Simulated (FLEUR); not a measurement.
# GeSe (Pnma) in FLEUR: further runs, part 2 of 2

FLEUR MaX-R8.1 (later development tree). The steps go on from the part before.

### 3 Equation of state, LDA (Perdew-Zunger), 21.21 Å³/atom (volume scaled by 0.94)

Changes to inp.xml since step 2:

```diff
@@ -6,3 +6,3 @@
    <calculationSetup>
-      <cutoffs Kmax="4.41" Gmax="13.7" GmaxXC="13.7" numbands="0"/>
+      <cutoffs Kmax="4.56" Gmax="14.1" GmaxXC="14.1" numbands="0"/>
       <scfLoop itmax="60" minDistance="0.00001" maxIterBroyd="15" imix="Anderson" alpha="0.05" precondParam="0.0" spinf="2.0" sdNocoIR="T"/>
@@ -24,3 +24,3 @@
       <xi:include xmlns:xi="http://www.w3.org/2001/XInclude" href="sym.xml"> </xi:include>
-      <bulkLattice scale="1.0">
+      <bulkLattice scale="0.9795861087">
          <bravaisMatrix>
@@ -34,3 +34,3 @@
       <species name="Selenium (Se)" element="Se" atomicNumber="34">
-         <mtSphere radius="2.22" gridPoints="735" logIncrement="0.017"/>
+         <mtSphere radius="2.15" gridPoints="735" logIncrement="0.017"/>
          <atomicCutoffs lmax="9" lnonsphr="7"/>
@@ -49,3 +49,3 @@
       <species name="Germanium (Ge)" element="Ge" atomicNumber="32">
-         <mtSphere radius="2.22" gridPoints="735" logIncrement="0.017"/>
+         <mtSphere radius="2.15" gridPoints="735" logIncrement="0.017"/>
          <atomicCutoffs lmax="9" lnonsphr="7"/>
```

Potentials or basis: all-electron, FLAPW.

On the command line:

```console
$ inpgen -f crystal.txt -profile fastHighL
$ # inp.xml edited to the form shown
$ fleur_MPI
```

The log of the run:

```text
Welcome to FLEUR        (www.flapw.de)
      MaX-Release 8.1          (www.max-centre.eu)

 ========== k-point set info ==========
 Selected k-point list: default-1
 k-point list type: mesh
 3 x 7 x 6
 Number of k points: 32

 ------------Calculation Setup---------------------------
 Number of MPI-tasks      :            1
 Number of PE/node        :            1
 Number of OMP-threads    :            1
 Most efficient MPI parallelization for:
           1           2           4           8          16          32
 Additional eigenvalue parallelization possible
 Number of basis functions:         2193
 Approximate size of matrices (H+S) per k-point:         0.072 GB
 --------------------------------------------------------
 Iteration:     1   Distance:       5.05878108 me/bohr^3
 Iteration:     2   Distance:       4.65092791 me/bohr^3
 Iteration:     3   Distance:       2.54005991 me/bohr^3
 Iteration:     4   Distance:       0.77385114 me/bohr^3
 Iteration:     5   Distance:       0.57739136 me/bohr^3
 Iteration:     6   Distance:       0.08850573 me/bohr^3
 Iteration:     7   Distance:       0.06978402 me/bohr^3
 Iteration:     8   Distance:       0.02744852 me/bohr^3
 Iteration:     9   Distance:       0.00843390 me/bohr^3
 Iteration:    10   Distance:       0.00635186 me/bohr^3
 Iteration:    11   Distance:       0.00189763 me/bohr^3
 Iteration:    12   Distance:       0.00067052 me/bohr^3
 Iteration:    13   Distance:       0.00025512 me/bohr^3
 Iteration:    14   Distance:       0.00011173 me/bohr^3
 Iteration:    15   Distance:       0.00002702 me/bohr^3
 Iteration:    16   Distance:       0.00002427 me/bohr^3
 Iteration:    17   Distance:       0.00001298 me/bohr^3
 Iteration:    18   Distance:       0.00000374 me/bohr^3

 ********************************************************************
 Run finished successfully
 Stop message:
   all done
 ********************************************************************
```

out.xml (last iteration):

```text
<iteration numberForCurrentRun="   18" overallNumber="   18">
         <energyParameters units="Htr">
            <atomicEP atomType="1" spin="1" branch="4s" branchLowest="-7.36" branchHighest="0.54" value="-0.2713097953"/>
            <atomicEP atomType="1" spin="1" branch="4p" branchLowest="-5.15" branchHighest="1.28" value="0.0424835858"/>
            <atomicEP atomType="1" spin="1" branch="4d" branchLowest="-1.49" branchHighest="2.56" value="0.2851328736"/>
            <atomicEP atomType="1" spin="1" branch="4f" branchLowest="-9.99" branchHighest="3.49" value="0.4488489782"/>
[... 184 lines left out ...]
            </atomTypeDependentContributions>
            <tkbTimesEntropy value="0.0000066020"/>
            <freeEnergy value="-18093.0939703934"/>
            <extrapolationTo0K value="-18093.0939670924"/>
         </totalEnergy>
         <densityConvergence units="me/bohr^3">
            <chargeDensity spin="1" distance="0.0000037409"/>
         </densityConvergence>
      </iteration>
```

It took 27 min on 1 thread of Arm Neoverse V2, shared host; peak memory 0.3 GiB.

Results:

```
Free energy                                           : -492338.1684 eV
Band gap on the k mesh                                : 0.44 eV, indirect (least direct gap 0.56 eV)
Valence electrons inside the program's atomic spheres : Se 13.77; Ge 19.84 (radii Se 2.15, Ge 2.15 bohr)
```

Caveat: an odd mesh through Γ misses points on the zone boundary, where band edges often lie.

### 4 Equation of state, LDA (Perdew-Zunger), 21.66 Å³/atom (volume scaled by 0.96)

Changes to inp.xml since step 3:

```diff
@@ -24,3 +24,3 @@
       <xi:include xmlns:xi="http://www.w3.org/2001/XInclude" href="sym.xml"> </xi:include>
-      <bulkLattice scale="0.9795861087">
+      <bulkLattice scale="0.9864848297">
          <bravaisMatrix>
```

On the command line:

```console
$ inpgen -f crystal.txt -profile fastHighL
$ # inp.xml edited to the form shown
$ fleur_MPI
```

It took 27 min on 1 thread of Arm Neoverse V2, shared host; peak memory 0.32 GiB.

It converged, with:

| Item | Value |
| --- | --- |
| Free energy | -492338.2073 eV |
| Band gap on the k mesh | 0.49 eV, indirect (least direct gap 0.60 eV) |
| Valence electrons inside the program's atomic spheres | Se 13.76; Ge 19.83 (radii Se 2.15, Ge 2.15 bohr) |

Caveat: an odd mesh through Γ misses points on the zone boundary, where band edges often lie.

### 5 Band structure, PBEsol

Changes to inp.xml since step 4:

```diff
@@ -6,6 +6,6 @@
    <calculationSetup>
-      <cutoffs Kmax="4.56" Gmax="14.1" GmaxXC="14.1" numbands="0"/>
+      <cutoffs Kmax="3.8" Gmax="11.8" GmaxXC="11.8" numbands="0"/>
       <scfLoop itmax="60" minDistance="0.00001" maxIterBroyd="15" imix="Anderson" alpha="0.05" precondParam="0.0" spinf="2.0" sdNocoIR="T"/>
       <coreElectrons ctail="T" frcor="F" kcrel="0" coretail_lmax="0"/>
-      <xcFunctional name="pz" relativisticCorrections="F"/>
+      <xcFunctional name="PBEs" relativisticCorrections="F"/>
       <magnetism jspins="1"/>
@@ -24,3 +24,3 @@
       <xi:include xmlns:xi="http://www.w3.org/2001/XInclude" href="sym.xml"> </xi:include>
-      <bulkLattice scale="0.9864848297">
+      <bulkLattice scale="1.0">
          <bravaisMatrix>
@@ -34,3 +34,3 @@
       <species name="Selenium (Se)" element="Se" atomicNumber="34">
-         <mtSphere radius="2.15" gridPoints="735" logIncrement="0.017"/>
+         <mtSphere radius="2.22" gridPoints="735" logIncrement="0.017"/>
          <atomicCutoffs lmax="9" lnonsphr="7"/>
@@ -49,3 +49,3 @@
       <species name="Germanium (Ge)" element="Ge" atomicNumber="32">
-         <mtSphere radius="2.15" gridPoints="735" logIncrement="0.017"/>
+         <mtSphere radius="2.22" gridPoints="735" logIncrement="0.017"/>
          <atomicCutoffs lmax="9" lnonsphr="7"/>
```

Input file crystal.txt:

```
GeSe
&input cartesian=F /
10.7900000000  0.0000000000  0.0000000000
0.0000000000  3.8200000000  0.0000000000
0.0000000000  0.0000000000  4.3800000000
1.8897261246
1.0 1.0 1.0

8
34 0.1480000000  0.2500000000  0.5030000000
34 0.6480000000  0.2500000000  0.9970000000
34 0.3520000000  0.7500000000  0.0030000000
34 0.8520000000  0.7500000000  0.4970000000
32 0.8790000000  0.2500000000  0.1060000000
32 0.3790000000  0.2500000000  0.3940000000
32 0.6210000000  0.7500000000  0.6060000000
32 0.1210000000  0.7500000000  0.8940000000

&kpt div1=3 div2=7 div3=6 gamma=T /
```

Changes to inp.xml (bands) since step 2:

```diff
@@ -6,6 +6,6 @@
    <calculationSetup>
-      <cutoffs Kmax="4.41" Gmax="13.7" GmaxXC="13.7" numbands="0"/>
+      <cutoffs Kmax="3.8" Gmax="11.8" GmaxXC="11.8" numbands="0"/>
       <scfLoop itmax="60" minDistance="0.00001" maxIterBroyd="15" imix="Anderson" alpha="0.05" precondParam="0.0" spinf="2.0" sdNocoIR="T"/>
       <coreElectrons ctail="T" frcor="F" kcrel="0" coretail_lmax="0"/>
-      <xcFunctional name="pz" relativisticCorrections="F"/>
+      <xcFunctional name="PBEs" relativisticCorrections="F"/>
       <magnetism jspins="1"/>
```

On the command line:

```console
$ inpgen -f crystal.txt -profile fastHighL
$ # inp.xml edited to the form shown
$ fleur_MPI
$ fleur_MPI   # second run, on inp.xml (bands)
```

Wall time 11 min (1 thread of Arm Neoverse V2, shared host); peak memory 0.19 GiB.

Results (log left out):

* Free energy: -492652.7135 eV
* Band gap on the k mesh: 0.58 eV, indirect (least direct gap 0.68 eV)
* Band gap along the path: 0.61 eV, indirect (least direct gap 0.68 eV)
* Valence electrons inside the program's atomic spheres: Se 13.95; Ge 19.94 (radii Se 2.22, Ge 2.22 bohr)

Levels at the corners of the path, in eV from the valence-band top:
| point | band 72 | band 73 | band 74 | band 75 | band 76 | band 77 | band 78 | band 79 | band 80 | band 81 |
| --- | --- | --- | --- | --- | --- | --- | --- | --- | --- | --- |
| Γ | -1.85 | -1.30 | -1.08 | -0.80 | -0.07 | 0.61 | 2.61 | 2.69 | 2.74 | 3.04 |
| X | -2.01 | -1.47 | -1.47 | -1.20 | -1.20 | 1.10 | 1.10 | 1.19 | 1.19 | 1.72 |
| S | -3.46 | -2.26 | -2.26 | -1.55 | -1.55 | 2.95 | 2.95 | 3.27 | 3.27 | 4.87 |
| Y | -1.37 | -1.01 | -1.01 | -0.38 | -0.38 | 1.33 | 1.33 | 2.09 | 2.09 | 2.10 |
| Γ | -1.85 | -1.30 | -1.08 | -0.80 | -0.07 | 0.61 | 2.61 | 2.69 | 2.74 | 3.04 |
| Z | -2.13 | -1.62 | -1.62 | -0.38 | -0.38 | 2.31 | 2.31 | 2.51 | 2.51 | 3.56 |
| U | -2.33 | -1.60 | -1.60 | -1.60 | -1.60 | 1.46 | 1.46 | 1.46 | 1.46 | 2.02 |
| R | -4.10 | -1.48 | -1.48 | -1.48 | -1.48 | 2.53 | 2.53 | 2.53 | 2.53 | 4.91 |
| T | -1.88 | -0.64 | -0.64 | -0.47 | -0.47 | 1.37 | 1.37 | 2.04 | 2.04 | 2.17 |
| Z | -2.13 | -1.62 | -1.62 | -0.38 | -0.38 | 2.31 | 2.31 | 2.51 | 2.51 | 3.56 |
| Y | -1.37 | -1.01 | -1.01 | -0.38 | -0.38 | 1.33 | 1.33 | 2.09 | 2.09 | 2.10 |
| T | -1.88 | -0.64 | -0.64 | -0.47 | -0.47 | 1.37 | 1.37 | 2.04 | 2.04 | 2.17 |
| U | -2.33 | -1.60 | -1.60 | -1.60 | -1.60 | 1.46 | 1.46 | 1.46 | 1.46 | 2.02 |
| X | -2.01 | -1.47 | -1.47 | -1.20 | -1.20 | 1.10 | 1.10 | 1.19 | 1.19 | 1.72 |
| S | -3.46 | -2.26 | -2.26 | -1.55 | -1.55 | 2.95 | 2.95 | 3.27 | 3.27 | 4.87 |
| R | -4.10 | -1.48 | -1.48 | -1.48 | -1.48 | 2.53 | 2.53 | 2.53 | 2.53 | 4.91 |

Core levels (eV from the Fermi level):
```
atom                                                                                                 levels
1 Se  1s1/2 -12485.9, 2s1/2 -1599.9, 2p1/2 -1435.1, 2p3/2 -1393.4, 3s1/2 -207.8, 3p1/2 -151.4, 3p3/2 -145.6
2 Se  1s1/2 -12485.9, 2s1/2 -1599.9, 2p1/2 -1435.1, 2p3/2 -1393.4, 3s1/2 -207.8, 3p1/2 -151.4, 3p3/2 -145.6
3 Se  1s1/2 -12485.9, 2s1/2 -1599.9, 2p1/2 -1435.1, 2p3/2 -1393.4, 3s1/2 -207.8, 3p1/2 -151.4, 3p3/2 -145.6
4 Se  1s1/2 -12485.9, 2s1/2 -1599.9, 2p1/2 -1435.1, 2p3/2 -1393.4, 3s1/2 -207.8, 3p1/2 -151.4, 3p3/2 -145.6
5 Ge                                            1s1/2 -10944.7, 2s1/2 -1365.8, 2p1/2 -1214.7, 2p3/2 -1182.9
6 Ge                                            1s1/2 -10944.7, 2s1/2 -1365.8, 2p1/2 -1214.7, 2p3/2 -1182.9
```

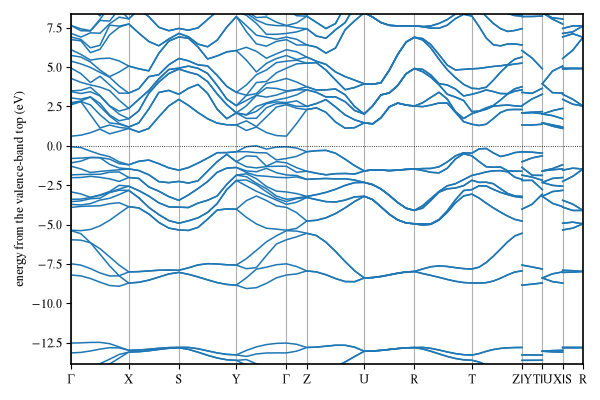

Bands along the path. Deeper bands lie below the picture.
